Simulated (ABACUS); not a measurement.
# Single-point calculation at one volume of an equation of state, with input and output: WSi₂ (part 2 of 2)

The same run, continued: WSi₂ (3 atoms in the cell); Kohn-Sham DFT of a periodic cell, PBEsol, PseudoDojo NC SR 0.4.1 PBEsol standard, no spin polarisation (ABACUS 3.10.1); cutoff 1006.82 eV, 12×12×12 k-mesh, fermi-dirac of 0.05 eV. The structure derives from an entry of the Crystallography Open Database. It belongs to a series of runs on one base structure; here: volume scaled by 1.06.

Geometry of the input (Å; fractional positions):
```
-1.6384  1.6384  3.9917
1.6384  -1.6384  3.9917
1.6384  1.6384  -3.9917
W  0.0000  0.0000  0.0000
Si 0.6653  0.6653  0.0000
Si 0.3347  0.3347  -0.0000
```

Output, continued
```
----------------------------------------------------------
 E_KohnSham     -168.6739331691      -2294.9265951709
 E_Harris       -169.5177143934      -2306.4068276874
 E_Fermi        1.1536482810         15.6961901092
----------------------------------------------------------

 PW ALGORITHM --------------- ION=   1  ELEC=   2--------------------------------

 Density error is 0.00788884433531
                          Error Threshold = 0.000197245554126
----------------------------------------------------------
     Energy           Rydberg                 eV
----------------------------------------------------------
 E_KohnSham     -168.6756953728      -2294.9505711820
 E_Harris       -168.0537709302      -2286.4888550375
 E_Fermi        1.1352126969         15.4453611197
----------------------------------------------------------

 PW ALGORITHM --------------- ION=   1  ELEC=   3--------------------------------

 Density error is 0.00629253699305
                          Error Threshold = 3.58583833423e-05
----------------------------------------------------------
     Energy           Rydberg                 eV
----------------------------------------------------------
 E_KohnSham     -168.6773426818      -2294.9729839711
 E_Harris       -169.3558089607      -2304.2039912650
 E_Fermi        1.1476669401         15.6148097911
----------------------------------------------------------

 PW ALGORITHM --------------- ION=   1  ELEC=   4--------------------------------

 Density error is 2.13758986789e-05
                          Error Threshold = 2.86024408775e-05
----------------------------------------------------------
     Energy           Rydberg                 eV
----------------------------------------------------------
 E_KohnSham     -168.6784434159      -2294.9879602262
 E_Harris       -168.6560887898      -2294.6838099359
 E_Fermi        1.1405558393         15.5180583015
----------------------------------------------------------

 PW ALGORITHM --------------- ION=   1  ELEC=   5--------------------------------

 Density error is 1.07958960251e-06
                          Error Threshold = 9.7163175813e-08
----------------------------------------------------------
     Energy           Rydberg                 eV
----------------------------------------------------------
 E_KohnSham     -168.6784611186      -2294.9882010846
 E_Harris       -168.6714469480      -2294.8927683977
 E_Fermi        1.1408320867         15.5218168399
----------------------------------------------------------

 PW ALGORITHM --------------- ION=   1  ELEC=   6--------------------------------

 Density error is 5.77079937644e-08
                          Error Threshold = 4.90722546595e-09
----------------------------------------------------------
     Energy           Rydberg                 eV
----------------------------------------------------------
 E_KohnSham     -168.6784613568      -2294.9882043252
 E_Harris       -168.6804073344      -2295.0146807091
 E_Fermi        1.1409209792         15.5230262846
----------------------------------------------------------

 PW ALGORITHM --------------- ION=   1  ELEC=   7--------------------------------

 Density error is 6.28183653296e-10
                          Error Threshold = 2.62309062565e-10
----------------------------------------------------------
     Energy           Rydberg                 eV
----------------------------------------------------------
 E_KohnSham     -168.6784613699      -2294.9882045033
 E_KS(sigma->0) -168.6783799780      -2294.9870971101
 E_Harris       -168.6783004963      -2294.9860157061
 E_band         -7.7254295716        -105.1098616709
 E_one_elec     -34.8352312233       -473.9576357842
 E_Hartree      28.3398223324        385.5830640286
 E_xc           -39.3155036605       -534.9148695225
 E_Ewald        -122.8673860348      -1671.6965484389
 E_entropy(-TS) -0.0001627837        -0.0022147863
 E_descf        0.0000000000         0.0000000000
 E_exx          0.0000000000         0.0000000000
 E_Fermi        1.1408980085         15.5227137523
----------------------------------------------------------

 charge density convergence is achieved
 final etot is -2294.9882045 eV
 EFERMI = 15.522713752 eV

 STATE ENERGY(eV) AND OCCUPATIONS    NSPIN == 1
 1/41 kpoint (Cartesian) = 0.0000 0.0000 0.0000 (3073 pws)
       1       -58.4445     0.00115741
       2       -22.6447     0.00115741
       3       -22.6428     0.00115741
       4       -22.6428     0.00115741
       5        1.94055     0.00115741
       6        9.04132     0.00115741
       7        11.7346     0.00115741
       8        12.4489     0.00115741
       9        12.8466     0.00115741
      10        12.8466     0.00115741
      11        16.0851    1.50989e-08
      12        17.9371    1.23777e-24
      13        18.4534    4.05096e-29
      14        18.4534    4.05096e-29
      15        19.8001    8.14190e-41

 2/41 kpoint (Cartesian) = 0.025431 0.0000 -0.010438 (3082 pws)
       1       -58.4441     0.00925926
       2       -22.6544     0.00925926
       3       -22.6438     0.00925926
       4       -22.6417     0.00925926
       5        2.06617     0.00925926
       6        9.03433     0.00925926
       7        11.4451     0.00925926
       8        12.4405     0.00925926
       9        12.9318     0.00925926
      10        12.9444     0.00925926
      11        15.6208     0.00114081
      12        17.5966    8.96755e-21
      13        17.9936    3.19610e-24
      14        18.9737    9.80799e-33
      15        18.9821    8.29382e-33

 3/41 kpoint (Cartesian) = 0.050862 0.0000 -0.020876 (3110 pws)
       1       -58.4431     0.00925926
       2       -22.6862     0.00925926
       3       -22.6415     0.00925926
       4       -22.6388     0.00925926
       5        2.43736     0.00925926
       6        8.96178     0.00925926
       7        10.8645     0.00925926
       8        12.3025     0.00925926
       9        13.1080     0.00925926
      10        13.1715     0.00925926
      11        14.8351     0.00925925
      12        16.8944    1.12727e-14
      13        17.5298    3.41418e-20
      14        19.6155    2.61296e-38
      15        19.6775    7.55833e-39

 4/41 kpoint (Cartesian) = 0.076293 0.0000 -0.031315 (3117 pws)
       1       -58.4417     0.00925926
       2       -22.7294     0.00925926
       3       -22.6382     0.00925926
       4       -22.6349     0.00925926
       5        3.03751     0.00925926
       6        8.64567     0.00925926
       7        10.3888     0.00925926
       8        11.8789     0.00925926
       9        13.1921     0.00925926
      10        13.4455     0.00925926
      11        14.2525     0.00925926
      12        16.6314    2.17095e-12
      13        17.4602    1.37226e-19
      14        19.6424    1.52502e-38
      15        19.8074    5.62457e-40

 5/41 kpoint (Cartesian) = 0.10172 0.0000 -0.041753 (3115 pws)
       1       -58.4403     0.00925926
       2       -22.7722     0.00925926
       3       -22.6349     0.00925926
       4       -22.6310     0.00925926
       5        3.83938     0.00925926
       6        7.93984     0.00925926
       7        10.1844     0.00925926
       8        11.3142     0.00925926
       9        13.1367     0.00925926
      10        13.2887     0.00925926
      11        14.3986     0.00925926
      12        16.9816    1.97032e-15
      13        17.8463    6.07799e-23
      14        19.1561    2.55432e-34
      15        19.7764    1.04501e-39

 6/41 kpoint (Cartesian) = 0.12716 0.0000 -0.052191 (3112 pws)
       1       -58.4393     0.00925926
       2       -22.8033     0.00925926
       3       -22.6325     0.00925926
       4       -22.6281     0.00925926
       5        4.80347     0.00925926
       6        6.96098     0.00925926
       7        10.0801     0.00925926
       8        10.9548     0.00925926
       9        13.0056     0.00925926
      10        13.0103     0.00925926
      11        14.8882     0.00925923
      12        17.6104    6.80353e-21
      13        18.5378    5.99210e-29
      14        18.5994    1.74894e-29
      15        19.6967    5.14961e-39

[... levels at 35 further k points ...]

------------------------------------------------------------------------------------------
 TOTAL-FORCE (eV/Angstrom)
------------------------------------------------------------------------------------------
                        W1         0.0000000000         0.0000000000         0.0000000000
                       Si1         0.0000000000         0.0000000000        -0.1208885115
                       Si2         0.0000000000         0.0000000000         0.1208885115
------------------------------------------------------------------------------------------

----------------------------------------------------------------
 TOTAL-STRESS (KBAR)
----------------------------------------------------------------
      -132.1099675292         0.0000000000        -0.0000000000
         0.0000000000      -132.1099675292         0.0000000000
        -0.0000000000        -0.0000000000      -142.1082480923
----------------------------------------------------------------
 TOTAL-PRESSURE: -135.442728 KBAR

 --------------------------------------------
 !FINAL_ETOT_IS -2294.9882045032818496 eV
 --------------------------------------------
```

Standard output
```
ABACUS v3.10.1

               Atomic-orbital Based Ab-initio Computation at UStc

%%%%%%%%%%%%%%%%%%%%%%%%%%%%%%%%%%%%%%%%%%%%%%%%%%%%%%%%%%%%%%%%%%%%%%%%%%%%%%%%%%%%%%%%%%%%%%%%%%%%%%%%%
 Warning: the number of valence electrons in pseudopotential > 6 for W: [Xe] 4f14 5d4 6s2
 Pseudopotentials with additional electrons can yield (more) accurate outcomes, but may be less efficient.
 If you're confident that your chosen pseudopotential is appropriate, you can safely ignore this warning.
%%%%%%%%%%%%%%%%%%%%%%%%%%%%%%%%%%%%%%%%%%%%%%%%%%%%%%%%%%%%%%%%%%%%%%%%%%%%%%%%%%%%%%%%%%%%%%%%%%%%%%%%%

 UNIFORM GRID DIM        : 48 * 48 * 48
 UNIFORM GRID DIM(BIG)   : 48 * 48 * 48
 ---------------------------------------------------------
 Self-consistent calculations for electrons
 ---------------------------------------------------------
 SPIN    KPOINTS         PROCESSORS  THREADS
 1       163             4           4
 ---------------------------------------------------------
 Use plane wave basis
 ---------------------------------------------------------
 ELEMENT NATOM       XC
 W       1
 Si      2
 ---------------------------------------------------------
 Initial plane wave basis and FFT box
 ---------------------------------------------------------
 -------------------------------------------
 SELF-CONSISTENT :
 -------------------------------------------
 START CHARGE      : atomic
 ITER       ETOT/eV          EDIFF/eV         DRHO
 DA1     -2.29492660e+03   0.00000000e+00   4.3394e-02
 DA2     -2.29495057e+03  -2.39760111e-02   7.8888e-03
 DA3     -2.29497298e+03  -2.24127891e-02   6.2925e-03
 DA4     -2.29498796e+03  -1.49762551e-02   2.1376e-05
 DA5     -2.29498820e+03  -2.40858386e-04   1.0796e-06
 DA6     -2.29498820e+03  -3.24059055e-06   5.7708e-08
 DA7     -2.29498820e+03  -1.78129356e-07   6.2818e-10
----------------------------------------------------------------
 TOTAL-STRESS (KBAR)
----------------------------------------------------------------
      -132.1099675292         0.0000000000        -0.0000000000
         0.0000000000      -132.1099675292         0.0000000000
        -0.0000000000        -0.0000000000      -142.1082480923
----------------------------------------------------------------
 TOTAL-PRESSURE: -135.442728 KBAR
```

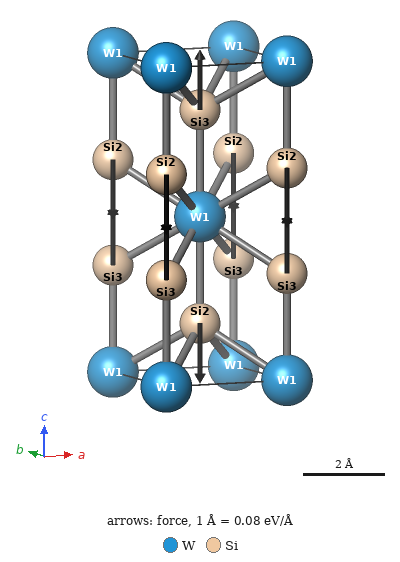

Fig. 1: Forces on the atoms as black arrows (ball-and-stick view of the cell 2 times as large as that of the calculation, set on its symmetry axes, seen slightly off an axis; atoms are numbered from 1 in the order of the input). The largest act on Si2, Si3 (0.12 eV/Å). The geometry is not a stationary point of this energy.

Key numbers

| quantity | value |
| --- | --- |
| outcome | converged |
| space group (tolerance 0.01 Å) | I4/mmm (139) |
| electrons treated | 22 |
| free energy | −2294.9882 eV |
| Fermi energy | 15.523 eV |
| gap on the k-point mesh | none (metallic) |
| pressure | −13.54 GPa |
| largest force (length of the vector) | 0.121 eV/Å |
| hardware | 4 threads of Intel Xeon @ 2.50GHz (Skylake/Cascade Lake), 64 GiB of memory available, shared host |

Notes

Spin–orbit coupling is left out, which matters for W. The cell is under a tension of 13.5 GPa at this level, so it is not at its volume of zero pressure.
